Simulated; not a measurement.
## Geometry relaxation, with input and output: Al2Ga6HN8 (charge +1) (part 4 of 4)

The same run, continued: Al2Ga6HN8 (defect cell, 17 atoms in the cell, total charge +1); DFT PBE, scalar-relativistic, plane waves, PAW, no spin polarisation; cutoff 420 eV, 2×2×2 k-mesh, Gaussian smearing of 0.02 eV. The structure derives from a Materials Project entry. It belongs to a series of runs on one base structure; here: H interstitial, charge +1, atoms relaxed.

Geometry of the input (Å; fractional positions):
```
-5.1936  3.1954  0.0001
5.1936  3.1954  -0.0001
0.0039  -3.1954  -5.5322
Al 0.9161  0.9166  0.3327
Al 0.4161  0.4166  0.3327
Ga 0.8328  0.3320  0.6648
Ga 0.3328  0.8320  0.6648
Ga 0.3348  0.8339  0.1687
Ga 0.8348  0.3339  0.1687
Ga 0.4170  0.4168  0.8338
Ga 0.9170  0.9168  0.8338
N  0.0197  0.1391  0.6588
N  0.5197  0.6391  0.6588
N  0.5289  0.6458  0.1747
N  0.0289  0.1458  0.1747
N  0.6068  0.2270  0.8338
N  0.1068  0.7270  0.8338
N  0.6001  0.2326  0.3327
N  0.1001  0.7326  0.3327
H  0.1333  0.3922  0.0244
```

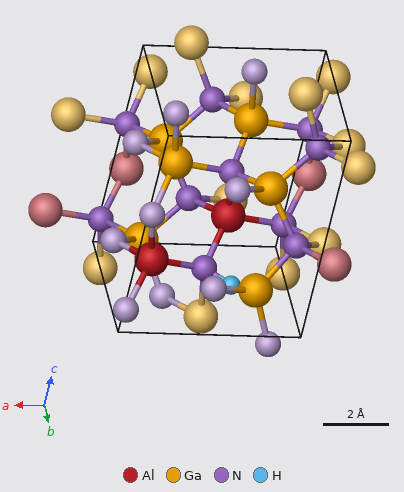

Figure 1. The geometry at step 21 of the log (ball-and-stick view of the cell of the calculation, seen at an oblique angle; neighbours outside the cell are drawn fainter).

Trajectory as extended XYZ, continued
```
17
Lattice="-5.1936 3.1954 0.0001 5.1936 3.1954 -0.0001 0.0039 -3.1954 -5.5322" Properties=species:S:1:pos:R:3:forces:R:3 step=16 energy=-26880.86486 accepted=F
Al    0.0623    4.7109   -1.8146   -0.1273   0.0814  -0.1542
Al    0.0046    1.5088   -1.8601   -0.0251   0.0490  -0.0736
Ga   -2.6372    1.5498   -3.6934   -0.0094   0.0210  -0.0537
Ga    2.5647    1.5049   -3.6836    0.0340  -0.0244   0.0355
Ga    2.9632    3.1545   -1.0052    0.3075  -0.0544  -0.0422
Ga   -2.6165    3.1357   -0.9167    0.0494   0.0337  -0.0017
Ga   -0.1508   -0.0586   -4.4533    0.0349   0.0501  -0.1443
Ga    0.0123    3.1304   -4.5798    0.0065  -0.0417   0.0114
N     0.6029   -1.6588   -3.6319    0.0092  -0.0182   0.0911
N     0.6083    1.5255   -3.6374   -0.0039   0.0049   0.0058
N     0.5253    3.0810   -0.9091    0.9951  -0.6010   1.0462
N     0.5873   -0.0660   -0.9529   -0.0348  -0.0235  -0.0080
N    -2.0556   -0.0696   -4.5893   -0.0115  -0.0185   0.0280
N     3.2173   -0.0697   -4.6360    0.0089   0.0365   0.0499
N    -1.9002    1.5860   -1.8841   -0.0525   0.0188   0.0146
N     3.3272    1.4895   -1.8572   -0.0098  -0.0138  -0.0565
H     1.3258    2.7107   -0.2878   -1.1713   0.4984  -0.7482
17
Lattice="-5.1936 3.1954 0.0001 5.1936 3.1954 -0.0001 0.0039 -3.1954 -5.5322" Properties=species:S:1:pos:R:3:forces:R:3 step=17 energy=-26880.89618
Al    0.0597    4.7160   -1.8173    0.0386   0.0954  -0.0017
Al   -0.0084    1.5173   -1.8762    0.0212  -0.0887   0.1047
Ga   -2.6371    1.5532   -3.6915    0.0134   0.0716  -0.0333
Ga    2.5707    1.5149   -3.6808    0.0615  -0.0747   0.0096
Ga    2.9494    3.1546   -0.9947    0.2271   0.0629   0.0555
Ga   -2.6074    3.1397   -0.9128   -0.1119   0.0286  -0.0150
Ga   -0.1338   -0.0453   -4.4679   -0.1074   0.0099   0.0650
Ga    0.0125    3.1356   -4.5789    0.0297   0.0604  -0.0902
N     0.6043   -1.6502   -3.6281    0.0201  -0.0609   0.0042
N     0.6120    1.5351   -3.6427    0.0623   0.0231   0.0443
N     0.5501    3.0728   -0.8930   -0.0810  -0.1019   0.0006
N     0.5886   -0.0562   -0.9550   -0.0138  -0.0330  -0.0274
N    -2.0436   -0.0613   -4.5847   -0.0080  -0.0372  -0.0328
N     3.2261   -0.0643   -4.6274   -0.0837   0.0422   0.0252
N    -1.9088    1.5858   -1.8801    0.0150   0.0199   0.0114
N     3.3319    1.4961   -1.8538   -0.0300  -0.0666  -0.0252
H     1.2747    2.6209   -0.3074   -0.0531   0.0488  -0.0950
17
Lattice="-5.1936 3.1954 0.0001 5.1936 3.1954 -0.0001 0.0039 -3.1954 -5.5322" Properties=species:S:1:pos:R:3:forces:R:3 step=18 energy=-26880.91763
Al    0.0630    4.7086   -1.8223   -0.0388  -0.1027   0.0225
Al   -0.0099    1.5194   -1.8690    0.0354   0.0566   0.0045
Ga   -2.6449    1.5504   -3.6944    0.0655   0.0021   0.0258
Ga    2.5662    1.5075   -3.6796   -0.0248   0.0278   0.0489
Ga    3.0306    3.1497   -0.9891    0.1105  -0.0434   0.0067
Ga   -2.6262    3.1373   -0.9071    0.0786   0.0062  -0.0235
Ga   -0.1431   -0.0569   -4.4801   -0.0222   0.0690   0.1291
Ga    0.0194    3.1351   -4.5757    0.0129  -0.0720   0.1110
N     0.6014   -1.6555   -3.6262    0.0070   0.0052  -0.0233
N     0.6099    1.5282   -3.6349   -0.0268  -0.0086  -0.0319
N     0.4951    3.0710   -0.8702    0.4192  -0.1892   0.1682
N     0.5740   -0.0608   -0.9546   -0.0810  -0.0388  -0.0352
N    -2.0563   -0.0682   -4.5818   -0.0394   0.0159  -0.0221
N     3.2225   -0.0648   -4.6197    0.0450  -0.0429  -0.0289
N    -1.9143    1.5886   -1.8787   -0.0380  -0.0234  -0.0152
N     3.3284    1.4815   -1.8575   -0.0234   0.0460   0.0478
H     1.3251    2.6938   -0.3514   -0.4802   0.2914  -0.3835
17
Lattice="-5.1936 3.1954 0.0001 5.1936 3.1954 -0.0001 0.0039 -3.1954 -5.5322" Properties=species:S:1:pos:R:3:forces:R:3 step=19 energy=-26880.90649 accepted=F
Al    0.0557    4.6967   -1.8312   -0.0687  -0.0329   0.0319
Al   -0.0140    1.5281   -1.8666    0.0762   0.0033   0.1163
Ga   -2.6477    1.5392   -3.6885   -0.0347   0.1147  -0.0305
Ga    2.5538    1.5036   -3.6730    0.1108  -0.0972  -0.0110
Ga    3.1185    3.1376   -0.9814    0.1010  -0.0316   0.1539
Ga   -2.6328    3.1294   -0.9003   -0.0293   0.0206  -0.0390
Ga   -0.1480   -0.0644   -4.4914   -0.0059  -0.1055   0.1809
Ga    0.0293    3.1189   -4.5517   -0.0352   0.1209  -0.0681
N     0.5980   -1.6591   -3.6242    0.0338   0.0057  -0.0649
N     0.6008    1.5139   -3.6295    0.0660  -0.0284   0.0138
N     0.4368    3.0830   -0.8594    1.3824  -0.3953   0.3549
N     0.5497   -0.0686   -0.9536   -0.0399   0.0113   0.0039
N    -2.0696   -0.0735   -4.5745    0.0042  -0.0756  -0.0552
N     3.2332   -0.0773   -4.6072   -0.0821   0.0731   0.0001
N    -1.9232    1.5830   -1.8766    0.0112  -0.0107   0.0506
N     3.3190    1.4716   -1.8545   -0.0651  -0.0179  -0.0375
H     1.3814    2.8026   -0.4288   -1.4250   0.4444  -0.5996
17
Lattice="-5.1936 3.1954 0.0001 5.1936 3.1954 -0.0001 0.0039 -3.1954 -5.5322" Properties=species:S:1:pos:R:3:forces:R:3 step=20 energy=-26880.93764
Al    0.0560    4.7035   -1.8282   -0.0114  -0.0857   0.0329
Al   -0.0086    1.5226   -1.8661    0.0176   0.0527   0.0161
Ga   -2.6437    1.5449   -3.6910    0.0307   0.0102   0.0267
Ga    2.5636    1.5045   -3.6772   -0.0131   0.0085   0.0382
Ga    3.0723    3.1406   -0.9793    0.0768  -0.0138  -0.0045
Ga   -2.6312    3.1312   -0.9050    0.0563  -0.0041  -0.0276
Ga   -0.1447   -0.0617   -4.4800   -0.0085   0.0302   0.0251
Ga    0.0253    3.1292   -4.5653    0.0028  -0.0367   0.0527
N     0.6023   -1.6569   -3.6272    0.0011   0.0107  -0.0191
N     0.6087    1.5213   -3.6325   -0.0146  -0.0130  -0.0195
N     0.4736    3.0805   -0.8763    0.3292  -0.1694   0.2059
N     0.5610   -0.0653   -0.9536   -0.0433  -0.0182  -0.0256
N    -2.0606   -0.0728   -4.5806   -0.0331   0.0106  -0.0125
N     3.2280   -0.0702   -4.6110    0.0092  -0.0245  -0.0105
N    -1.9172    1.5822   -1.8748   -0.0071  -0.0080  -0.0102
N     3.3210    1.4755   -1.8562   -0.0119   0.0232   0.0225
H     1.3353    2.7555   -0.3880   -0.3808   0.2274  -0.2903
17
Lattice="-5.1936 3.1954 0.0001 5.1936 3.1954 -0.0001 0.0039 -3.1954 -5.5322" Properties=species:S:1:pos:R:3:forces:R:3 step=21 energy=-26880.95284
Al    0.0522    4.6909   -1.8283   -0.0247   0.0560  -0.0609
Al   -0.0053    1.5272   -1.8616    0.0210  -0.0418  -0.0351
Ga   -2.6442    1.5425   -3.6854   -0.0189  -0.0105  -0.0529
Ga    2.5592    1.5028   -3.6721    0.0213   0.0041  -0.0286
Ga    3.1141    3.1350   -0.9736    0.0623  -0.0402   0.0530
Ga   -2.6308    3.1247   -0.9074   -0.0407   0.0234   0.0502
Ga   -0.1482   -0.0665   -4.4849   -0.0273  -0.0174   0.0904
Ga    0.0285    3.1231   -4.5566    0.0128   0.0162   0.0127
N     0.6008   -1.6581   -3.6269    0.0019  -0.0173   0.0150
N     0.6057    1.5141   -3.6311   -0.0042   0.0018   0.0229
N     0.4528    3.0840   -0.8716    0.1898  -0.0975   0.0757
N     0.5508   -0.0713   -0.9546   -0.0310  -0.0091   0.0005
N    -2.0689   -0.0747   -4.5805    0.0179  -0.0182   0.0089
N     3.2281   -0.0744   -4.6042    0.0199   0.0165  -0.0162
N    -1.9159    1.5784   -1.8733   -0.0035  -0.0104   0.0117
N     3.3170    1.4707   -1.8543   -0.0304   0.0101  -0.0055
H     1.3451    2.8164   -0.4259   -0.1683   0.1337  -0.1421
17
Lattice="-5.1936 3.1954 0.0001 5.1936 3.1954 -0.0001 0.0039 -3.1954 -5.5322" Properties=species:S:1:pos:R:3:forces:R:3 step=22 energy=-26880.96483
Al    0.0386    4.6826   -1.8368   -0.0086   0.0247  -0.0154
Al    0.0010    1.5302   -1.8584    0.0245  -0.0082   0.0093
Ga   -2.6450    1.5342   -3.6837    0.0059   0.0048  -0.0004
Ga    2.5555    1.4966   -3.6747    0.0171  -0.0078   0.0046
Ga    3.1593    3.1219   -0.9674   -0.0159  -0.0163   0.0190
Ga   -2.6414    3.1163   -0.9046    0.0004   0.0036   0.0122
Ga   -0.1493   -0.0774   -4.4867   -0.0313  -0.0074   0.0366
Ga    0.0313    3.1152   -4.5490   -0.0103   0.0054   0.0094
N     0.6005   -1.6648   -3.6267   -0.0007  -0.0123   0.0052
N     0.6038    1.5042   -3.6295   -0.0052   0.0027   0.0088
N     0.4428    3.0912   -0.8699    0.0893  -0.0583   0.0345
N     0.5329   -0.0795   -0.9548    0.0029  -0.0032   0.0056
N    -2.0723   -0.0822   -4.5802    0.0059  -0.0077   0.0010
N     3.2295   -0.0816   -4.5988    0.0194   0.0032  -0.0017
N    -1.9151    1.5717   -1.8682    0.0130   0.0093  -0.0076
N     3.3040    1.4609   -1.8563    0.0043  -0.0098  -0.0170
H     1.3646    2.9252   -0.4466   -0.1107   0.0760  -0.1036
17
Lattice="-5.1936 3.1954 0.0001 5.1936 3.1954 -0.0001 0.0039 -3.1954 -5.5322" Properties=species:S:1:pos:R:3:forces:R:3 step=23 energy=-26880.96953
Al    0.0225    4.6808   -1.8439   -0.0043   0.0418  -0.0146
Al    0.0143    1.5242   -1.8486   -0.0007  -0.0428  -0.0138
Ga   -2.6418    1.5259   -3.6791    0.0070  -0.0134  -0.0010
Ga    2.5534    1.4875   -3.6770    0.0058   0.0107  -0.0027
Ga    3.1564    3.1061   -0.9638    0.1413   0.0013  -0.0184
Ga   -2.6396    3.1049   -0.9035   -0.0226  -0.0007   0.0210
Ga   -0.1472   -0.0904   -4.4887   -0.0495   0.0000   0.0698
Ga    0.0337    3.1047   -4.5453   -0.0058  -0.0013  -0.0212
N     0.6025   -1.6746   -3.6259   -0.0043  -0.0008  -0.0005
N     0.6032    1.4928   -3.6265   -0.0051  -0.0012  -0.0002
N     0.4318    3.0988   -0.8720   -0.0481   0.0035  -0.0437
N     0.5348   -0.0909   -0.9519   -0.0122  -0.0004   0.0026
N    -2.0716   -0.0911   -4.5787    0.0127  -0.0004  -0.0048
N     3.2322   -0.0908   -4.5959   -0.0106  -0.0012  -0.0121
N    -1.9065    1.5609   -1.8627    0.0072  -0.0040   0.0053
N     3.2927    1.4525   -1.8603    0.0047   0.0022   0.0048
H     1.3698    3.0636   -0.4682   -0.0154   0.0052   0.0299
17
Lattice="-5.1936 3.1954 0.0001 5.1936 3.1954 -0.0001 0.0039 -3.1954 -5.5322" Properties=species:S:1:pos:R:3:forces:R:3 step=24 energy=-26880.96840 accepted=F
Al    0.0188    4.6806   -1.8491   -0.0076  -0.0968  -0.0119
Al    0.0223    1.5222   -1.8464    0.0206   0.0985  -0.0011
Ga   -2.6398    1.5201   -3.6738   -0.0584   0.0639  -0.0387
Ga    2.5509    1.4839   -3.6764   -0.0103  -0.0625  -0.0079
Ga    3.1833    3.0998   -0.9649   -0.0815  -0.0324   0.0607
Ga   -2.6417    3.0987   -0.8996    0.0512   0.0332  -0.0374
Ga   -0.1589   -0.0957   -4.4803    0.1712  -0.0168  -0.1218
Ga    0.0319    3.0987   -4.5463   -0.0033   0.0275   0.0839
N     0.6015   -1.6788   -3.6275    0.0194  -0.0061   0.0029
N     0.6000    1.4873   -3.6272    0.0242   0.0023   0.0136
N     0.4223    3.1035   -0.8732    0.1597   0.0047   0.1042
N     0.5325   -0.0951   -0.9508   -0.0166  -0.0035  -0.0278
N    -2.0763   -0.0949   -4.5761   -0.0421  -0.0200  -0.0023
N     3.2300   -0.0967   -4.5967    0.0280   0.0224   0.0150
N    -1.8991    1.5579   -1.8601   -0.0356   0.0078   0.0064
N     3.2922    1.4468   -1.8616   -0.0572  -0.0057  -0.0058
H     1.3711    3.1263   -0.4822   -0.1618  -0.0166  -0.0320
17
Lattice="-5.1936 3.1954 0.0001 5.1936 3.1954 -0.0001 0.0039 -3.1954 -5.5322" Properties=species:S:1:pos:R:3:forces:R:3 step=25 energy=-26880.97133
Al    0.0192    4.6785   -1.8474    0.0023  -0.0001  -0.0007
Al    0.0169    1.5253   -1.8487    0.0035   0.0006   0.0003
Ga   -2.6415    1.5237   -3.6774   -0.0013   0.0000   0.0040
Ga    2.5525    1.4857   -3.6770   -0.0011  -0.0007   0.0040
Ga    3.1780    3.1028   -0.9610    0.0005  -0.0007  -0.0060
Ga   -2.6417    3.1025   -0.9018   -0.0039   0.0001  -0.0040
Ga   -0.1503   -0.0928   -4.4864    0.0044  -0.0006  -0.0054
Ga    0.0335    3.1025   -4.5432    0.0065   0.0001   0.0033
N     0.6025   -1.6761   -3.6266   -0.0018  -0.0017   0.0009
N     0.6027    1.4901   -3.6268   -0.0013   0.0014   0.0008
N     0.4267    3.1009   -0.8723   -0.0116   0.0004  -0.0018
N     0.5288   -0.0930   -0.9522   -0.0001  -0.0005  -0.0003
N    -2.0737   -0.0930   -4.5781   -0.0009  -0.0005   0.0021
N     3.2328   -0.0929   -4.5940   -0.0026  -0.0003   0.0036
N    -1.9051    1.5595   -1.8610    0.0006   0.0017  -0.0010
N     3.2901    1.4499   -1.8604   -0.0001  -0.0017  -0.0006
H     1.3695    3.0912   -0.4780    0.0068   0.0026   0.0008
```

Key numbers

```tsv
quantity	value
outcome	converged
electrons treated	124
free energy	−26880.9713 eV
Fermi energy	10.484 eV
gap on the k-point mesh	4.04 eV
final volume	183.62 Å³
largest force (length of the vector) at the end	0.012 eV/Å
hardware	4 threads of AMD EPYC (Zen 3), 189 GiB of memory available, shared host
wall time	5.6 min (CPU time 9.3 min)
peak memory	0.63 GiB
```

Remarks

The cell is charged and computed with a neutralising background, so its energy and pressure depend on the cell and aren't those of a real crystal. The mesh needn't hold the band edges, so the true gap of this method can differ. The k-point mesh may be coarse for a cell of this size, so the results may not be converged.
